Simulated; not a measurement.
System: zincblende AlP, space group F-43m (No. 216), 2 atoms in the primitive cell, relaxed with r2SCAN; cubic a = 5.479 Å. Starting point: HSE06, built-in PAW set, no spin polarisation, no spin-orbit coupling, 4×4×4 k mesh, 420 eV cutoff, fixed occupations. Many-body step: G0W0 with empty bands 154, screening cutoff 140 eV and frequency treatment contour deformation.

In HSE06 the smallest gap over these k points is 2.29 eV, with direct gaps of 4.19 eV at Γ, 4.48 eV at L and 4.58 eV at X.

What does G0W0 give?

Over the k points that were corrected, the smallest gap goes from 2.29 eV in HSE06 (Γ to X) to 2.63 eV in G0W0 (Γ to X), a change of +0.34 eV (+15 %). Counted from the valence top, the lowest empty level moves by +0.41 eV at Γ, +0.43 eV at L and +0.34 eV at X; over the 6 points that were corrected the shifts run from +0.34 to +0.43 eV: a spread of 0.09 eV on a mean of 0.39 eV, so one scissor shift describes this level only roughly. The quasiparticle weight (renormalisation factor) lies between 0.77 and 0.81 for the top filled and first empty levels.

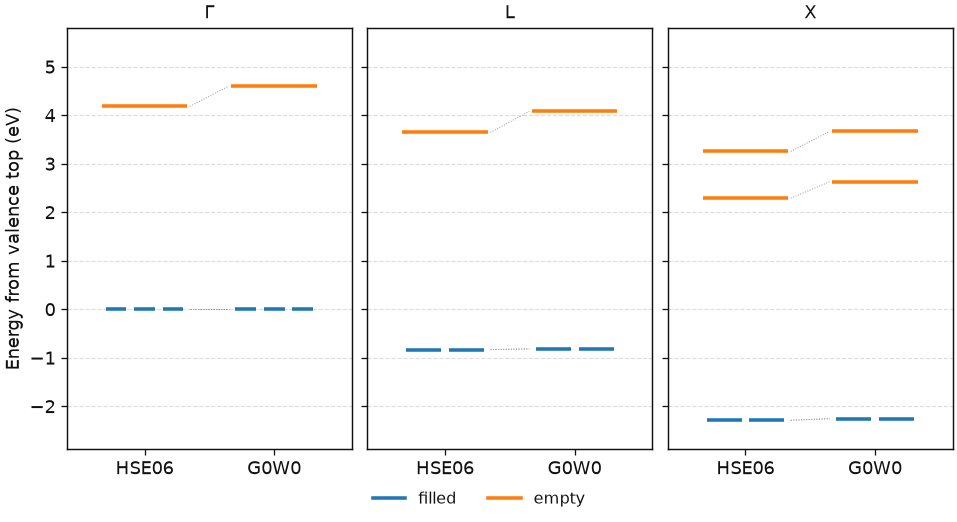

Levels at Γ, L and X in HSE06 and in G0W0, each set counted from its own valence top. Degenerate partners of corrected states are drawn at the same energy.

```
k point  HSE06 direct gap (eV)  G0W0 direct gap (eV)
      Γ                   4.19                  4.60
      L                   4.48                  4.90
      X                   4.58                  4.88
```

The k mesh is coarse (spacing up to 0.50 Å⁻¹), so the values aren't converged, least of all with exact exchange. The PAW data sets were made with another functional. Bands, cutoffs and mesh are finite, so these values aren't at the basis limit.

The run behind this (2 atoms in its input) took 29 s on 2 threads of Arm Neoverse V1, with a peak memory of 0.5 GiB. Launch command: `dft run input.yaml --threads 2 --pin off --max-ram 3686MiB --backend cpu --events-out ev --progress --plain --runs-dir out`. The host was shared, so the time is rough. The program was a development build.
